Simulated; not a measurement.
CsO2: several calculations on one system

Part 1: Vibrations

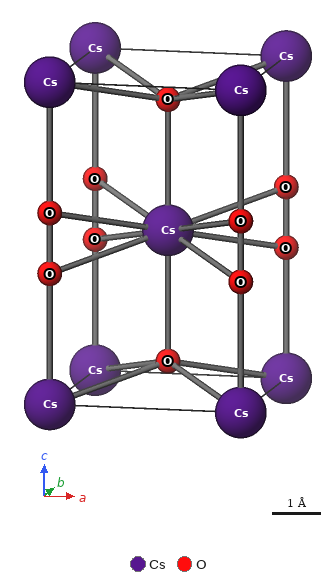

Phonons of a crystal of CsO$_{2}$ at 0.98 times its rest volume, space group I4/mmm (No. 139), at the zone centre. Style: ball-and-stick. Shown: the conventional cell (2 times the calculation's cell), slightly off an axis. Lengths and directions refer to the drawn axes.

Method: DFT LDA, scalar-relativistic, plane waves, PAW. Settings: plane-wave cutoff 420 eV; k-point mesh 14 × 14 × 14; occupations gaussian; smearing width 0.2 eV; collinear spin.

The frequencies depend somewhat on the k-mesh and the smearing.

Question: Give the spectrum at this point.

Answer: The calculation's cell holds 3 atoms, so there are 6 optical modes, in 4 levels. The optical modes span E_u + A₂u + E_g + A₁g. No level is unstable.

```tsv
level	symmetry	frequency (cm⁻¹)	activity
1	E_u	159	infrared-active
2	A₂u	186	infrared-active
3	E_g	205	Raman-active
4	A₁g	1219	Raman-active
```

In this calculation the crystal has no gap, so free carriers would screen its infrared response.

The modes drawn as arrows (one member of each degenerate set):

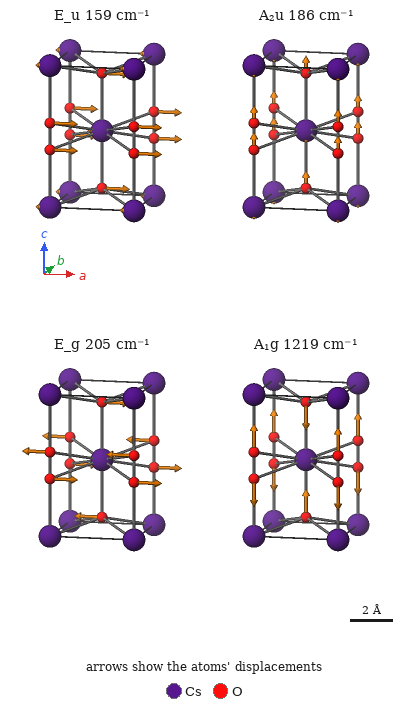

Part 2: Vibrations

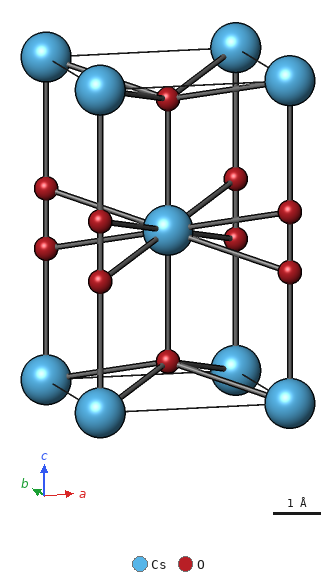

Phonons of a crystal of CsO₂ at 1.02 times its rest volume, space group I4/mmm (No. 139), at the zone centre. A ball-and-stick model of the conventional cell (2 times the calculation's cell), seen slightly off an axis. Lengths and directions refer to the drawn axes.

The calculation used DFT LDA, scalar-relativistic, plane waves, PAW. Set-up: plane-wave cutoff 420 eV; k-point mesh 14 × 14 × 14; occupations gaussian; smearing width 0.2 eV; collinear spin.

The frequencies depend somewhat on the k-mesh and the smearing.

> List the optical modes.

The calculation's cell holds 3 atoms, so there are 6 optical modes, in 4 levels. The optical modes span E_u + A₂u + E_g + A₁g. No level is unstable.

```csv
level,symmetry,frequency (cm⁻¹),activity
1,E_u,144,infrared-active
2,A₂u,169,infrared-active
3,E_g,189,Raman-active
4,A₁g,1215,Raman-active
```

In this calculation the crystal has no gap, so free carriers would screen its infrared response.

The displacement patterns (one member of each degenerate set):

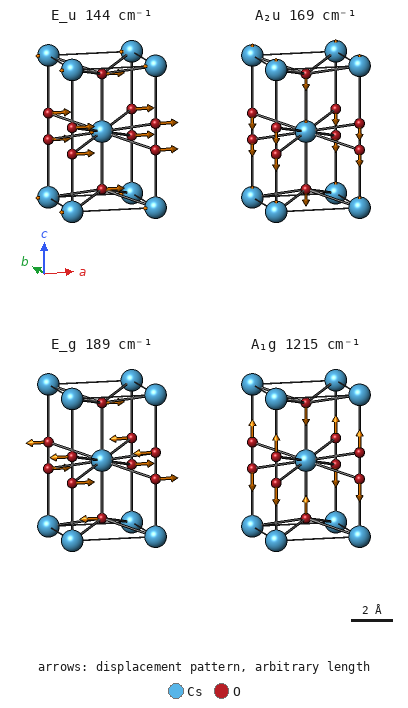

Part 3: One mode

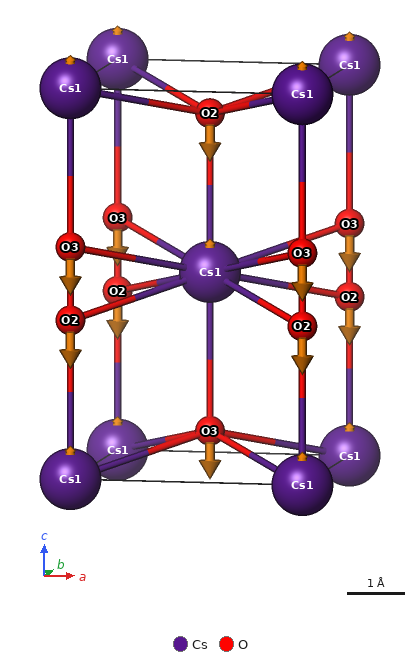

One vibrational mode of a crystal of CsO₂ at the zone centre. The orange arrows give the relative displacements of the atoms. The picture is a ball-and-stick view of the conventional cell (2 times the calculation's cell), seen slightly off an axis. Lengths and directions refer to the drawn axes.

All numbers below come from DFT LDA, scalar-relativistic, plane waves, PAW.

Input file:
```yaml
crystal:
  lattice:
    - [-2.1029186443, 2.1029186443, 3.5007291732]
    - [2.1029186443, -2.1029186443, 3.5007291732]
    - [2.1029186443, 2.1029186443, -3.5007291732]
  atoms:
    - { symbol: Cs, position: [0.0, 0.0, 0.0] }
    - { symbol: O, position: [0.4062772152, 0.4062772152, 0.0], spin: 0.34 }
    - { symbol: O, position: [0.5937227848, 0.5937227848, 0.0], spin: 0.34 }
basis:
  ecutwfc: 420
kpoints:
  mp_grid: { grid: [14, 14, 14] }
hamiltonian:
  xc: lda
scf:
  occupations: { method: gaussian, width: 0.2 }
output:
  eigenvalues: true
  populations: true
magnetization:
  spin_polarized: true
phonons:
  method: dfpt
  eigenvectors: true
```

Launched with:
```bash
dft run input.yaml --threads 1 --pin off --max-ram 3072MiB --backend cpu --events-out ev --progress --plain --runs-dir out
```

The frequencies depend somewhat on the k-mesh and the smearing.

> Describe the mode and give its frequency.

This is the A₂u mode at 178 cm⁻¹, optical level 2 of 4, counted from below, infrared-active by symmetry. The O sublattice moves against the Cs sublattice, along c; the kinetic energy is shared as O 81 %, Cs 19 %. In this calculation the crystal has no gap, so free carriers would screen its infrared response.

Time and hardware: 3 timed runs behind this (LDA phonon) took 3.5 to 3.9 min of wall time each, on one thread of Intel Xeon Platinum 8488C (Sapphire Rapids). The hosts were shared with other jobs. The program was a development build.
